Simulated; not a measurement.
# Single-point calculation of WS₂ (part 1 of 3)

System: WS₂ (P6₃/mmc, 6 atoms in the cell).
Method: DFT LDA, scalar-relativistic, plane waves, PAW, spin-polarised.

The structure derives from an entry of the Crystallography Open Database. It belongs to a series of runs on one base structure; here: natural orbitals of the symmetric run, filled by rank. Figures and captions count atoms from 1; the log counts them from 0 in places.

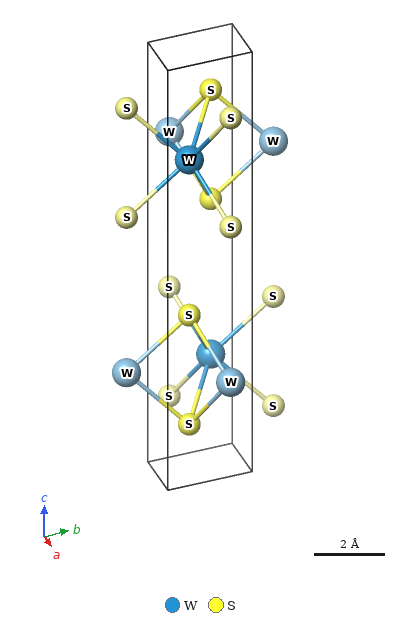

The structure (ball-and-stick view of the cell of the calculation, seen slightly off an axis; neighbours outside the cell are drawn fainter).

## Key numbers

| quantity | value |
| --- | --- |
| outcome | converged |
| space group (tolerance 0.01 Å) | P6₃/mmc (194) |
| electrons treated | 52 |
| free energy | −23743.0642 eV |
| Fermi energy | 11.341 eV |
| gap on the k-point mesh | 1.01 eV |
| net moment of the cell | 0.00 μB |
| integrated absolute moment | 0.00 μB |
| pressure | −11.47 GPa |
| largest force (length of the vector) | 1.481 eV/Å |
| hardware | 4 threads of Arm Neoverse V2, 24 GiB of memory available, shared host |
| wall time | 29 s (CPU time 1.9 min) |
| peak memory | 0.54 GiB |

## Remarks

Warnings of the run: starting moments were lost or changed; the typed occupations were not kept; the occupation matrices lower the symmetry. Spin–orbit coupling is left out, which matters for W. The cell is under a tension of 11.5 GPa at this level, so it is not at its volume of zero pressure.

## Input
```yaml
crystal:
  lattice:
    - [3.17999949, 0.0, 0.0]
    - [-1.58999974, 2.75396034, 0.0]
    - [0.0, 0.0, 12.49999932]
  atoms:
    - { symbol: W, position: [0.3333333333, 0.6666666667, 0.25], spin: 2.0 }
    - { symbol: W, position: [0.6666666667, 0.3333333333, 0.75], spin: -2.0 }
    - { symbol: S, position: [0.3333333333, 0.6666666667, 0.62] }
    - { symbol: S, position: [0.6666666667, 0.3333333333, 0.12] }
    - { symbol: S, position: [0.3333333333, 0.6666666667, 0.88] }
    - { symbol: S, position: [0.6666666667, 0.3333333333, 0.38] }
basis:
  ecutwfc: 420
  ecutrho_ratio: 4
kpoints:
  mp_grid: { grid: [7, 7, 2] }
hamiltonian:
  xc: lda
  hubbard:
    sites:
      - { site: 0, l: d, u_eff: 0.0, starting_ns: [{ spin: up, occupation_matrix: s0up }, { spin: down, occupation_matrix: s0down }] }
      - { site: 1, l: d, u_eff: 0.0, starting_ns: [{ spin: up, occupation_matrix: s1up }, { spin: down, occupation_matrix: s1down }] }
    occupation_matrices:
      s0up:
        matrix:
          - [0.97, 0.0, 0.0, 0.0, 0.0]
          - [0.0, 0.02, 0.0, 0.0, 0.0]
          - [0.0, 0.0, 0.02, 0.0, 0.0]
          - [0.0, 0.0, 0.0, 0.02, 0.0]
          - [0.0, 0.0, 0.0, 0.0, 0.97]
      s0down:
        matrix:
          - [0.02, 0.0, 0.0, 0.0, 0.0]
          - [0.0, 0.02, 0.0, 0.0, 0.0]
          - [0.0, 0.0, 0.02, 0.0, 0.0]
          - [0.0, 0.0, 0.0, 0.02, 0.0]
          - [0.0, 0.0, 0.0, 0.0, 0.02]
      s1up:
        matrix:
          - [0.02, 0.0, 0.0, 0.0, 0.0]
          - [0.0, 0.02, 0.0, 0.0, 0.0]
          - [0.0, 0.0, 0.02, 0.0, 0.0]
          - [0.0, 0.0, 0.0, 0.02, 0.0]
          - [0.0, 0.0, 0.0, 0.0, 0.02]
      s1down:
        matrix:
          - [0.97, 0.0, 0.0, 0.0, 0.0]
          - [0.0, 0.02, 0.0, 0.0, 0.0]
          - [0.0, 0.0, 0.02, 0.0, 0.0]
          - [0.0, 0.0, 0.0, 0.02, 0.0]
          - [0.0, 0.0, 0.0, 0.0, 0.97]
    ns_hold: { iters: 10 }
scf:
  occupations: { method: gaussian, width: 0.05 }
  lower_state_search: "off"
  max_iter: 150
output:
  forces: true
  stress: true
  eigenvalues: true
  populations: true
  hubbard: { sites: [{ site: 0, l: d }, { site: 1, l: d }] }
  write_density: true
  write_potential: true
  elf: true
  volumetric_format: npy
magnetization:
  spin_polarized: true
```

Run as:
```bash
dft run input.yaml --threads 4 --pin off --max-ram 6144MiB --backend cpu --events-out ev --progress --plain --runs-dir out
```

## The program's output
```
Warning: crystal.symmetry: narrowed to the stabiliser of the occupation matrices — unitary ops 12 → 4, anti-unitary 12 → 4; lowered by the specified shells (site 0, l: d), (site 1, l: d); largest admitted image defect 3.4e-9, smallest excluded 7.1e-1 — at a splitting's scale: the group the occupation matrices' own texture admits
W: projections on atomic orbitals take those of the free atom [Kr 4d10 4f14] 5s2 5p6 5d4 6s2, of charge +0.00 (hamiltonian.pseudopotentials.projection_atoms); the dataset's partial waves leave at most 6.5e-5 of an orbital's norm unspanned inside its sphere
S: projections on atomic orbitals take those of the free atom [Ne] 3s2 3p4, of charge +0.00 (hamiltonian.pseudopotentials.projection_atoms); the dataset's partial waves leave at most 1.6e-7 of an orbital's norm unspanned inside its sphere
Engine: dft, aarch64-unknown-linux-gnu
Pseudopotentials: kind: paw
Pseudopotential: W, paw, valence charge 14, recommended cutoff 420 eV (normal), W.paw
Pseudopotential: S, paw, valence charge 6, recommended cutoff 420 eV (normal), S.paw
Functional definition: SPW92
  exchange = slater_x
  correlation = pw_c
Crystal: 6 atoms, lattice volume = 109.470 Å³
Basis set: ecut = 420 eV, 2129 PW (Γ)
Bands: 34, of which v1, the nominal top of the filled ones, is band 26 counted from 1 (25 counted from 0)
Symmetry: 4 space group operations
k-points: 32 of 98 (time reversal used)
Non-local potential: W, projectors of the file, l = 0: 3, l = 1: 2, l = 2: 2, l = 3: 1
Non-local potential: S, projectors of the file, l = 0: 2, l = 1: 2, l = 2: 2
PAW form: soft (Blöchl's): semilocal exchange-correlation on the pseudo side does not see the compensation charge
PAW frozen core: W, regenerated for the run's functional, and the local potential with it (the file was generated under x = pbe(κ = 0.804, μ = 0.2195149727645171), c = pbe(β = 0.06672455060314922))
PAW frozen core: S, regenerated for the run's functional, and the local potential with it (the file was generated under x = pbe(κ = 0.804, μ = 0.2195149727645171), c = pbe(β = 0.06672455060314922))
PAW one-centre angular grid: W, 590 points (default); XC on 64 Gauss nodes
PAW one-centre angular grid: S, 110 points (default); XC on 64 Gauss nodes
Initial density: superposition of atomic densities (chi_scale 0.1, normalization cell)
Starting moments: Σ|m| = 4 μB on 2 of 6 sites
Initial wavefunctions: pseudopotential atomic-orbital guess
Functional: x = slater, c = lda
```
